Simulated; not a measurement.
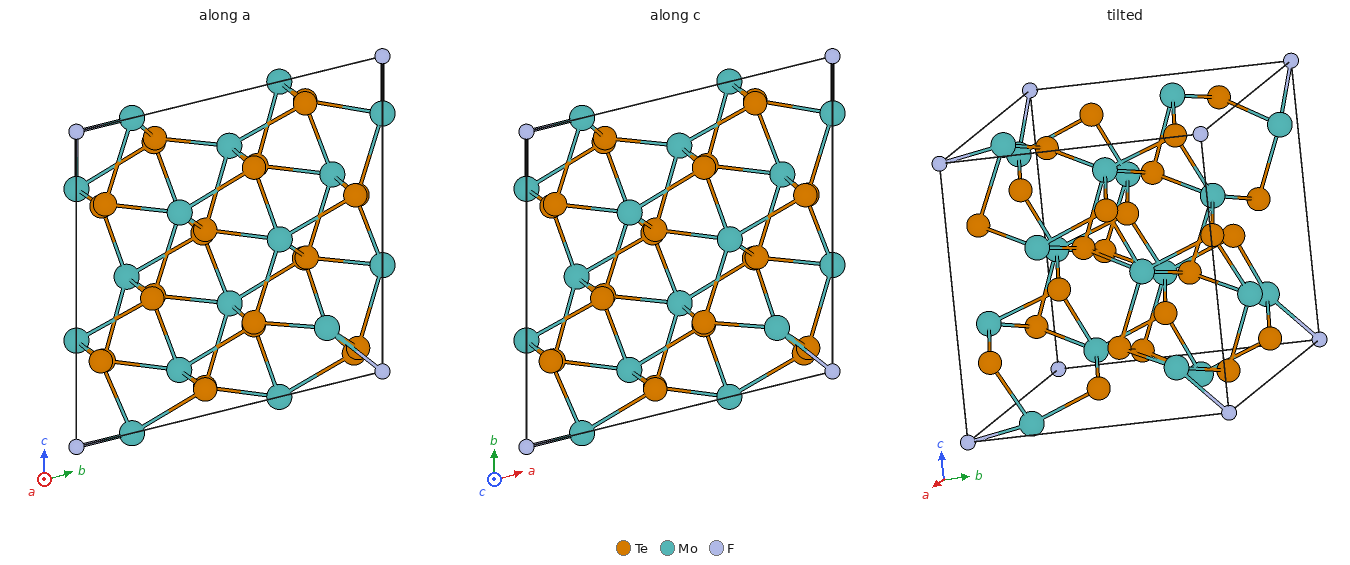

A ball-and-stick rendering, viewed along the a axis, along the c axis and slightly off an axis. The box is the simulation cell; atoms on or close to its faces, edges and corners are drawn wherever they repeat. Cell: a = 10.344 Å, b = 10.344 Å, c = 10.344 Å, α = 71.64°, β = 71.64°, γ = 71.64°.

- Chemical formula Te24Mo12F.
- It has 37 atoms to the cell (24 Te, 12 Mo, 1 F).
- Around each Te lie three Mo in a trigonal pyramidal arrangement at about 2.7 to 2.8 Å. About every F there are three Mo in a trigonal planar arrangement at about 2.2 Å. Some metal-metal contacts may not be counted.
- The contacts within bonding distance build Te24Mo12F layers parallel to (111).

The model was built from a structure listed in the Materials Project, repeated into a supercell with a point defect put in. The atoms were relaxed in a fixed cell with DFT PBE+D3(BJ), scalar-relativistic, plane waves, PAW.

Run time: the PBE+D3(BJ) relaxation behind this (37 atoms in its input) took 4.9 min of wall time on 4 threads of Arm Neoverse V2, with a peak memory of 5.5 GiB. The host was shared, and the program was a development build.
